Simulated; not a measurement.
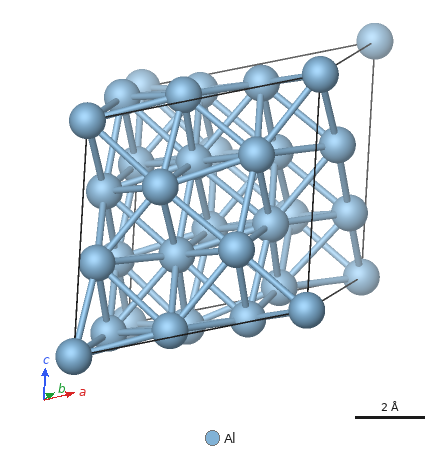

The image is a ball-and-stick drawing of a crystal, viewed slightly off an axis. The parallelepiped is the unit cell. Cell: a = 6.886 Å, b = 6.886 Å, c = 6.886 Å, α = 75.56°, β = 75.56°, γ = 75.56°.

Describe the arrangement of the atoms.

The element is aluminium. No symmetry beyond translations is left (P1). It is a distorted form of a primitive hexagonal structure, space group P6_3/mmc (No. 194) within 0.45 Å: hexagonal close-packed (Mg type). The cell holds 18 atoms.

Its origin is a structure listed in the Materials Project. Later steps of the study changed the cell or its atoms. An electronic-structure calculation with the program was run on it.

At this level of theory the cell isn't at rest (forces up to 0.8 eV/Å), so its distances can differ from those at equilibrium, the more so the softer the solid.

Run time: the PBE+D3(BJ) single point behind this (18 atoms in its input) needed 18 s of wall time on 4 threads (processor not recorded). The program was a development build.
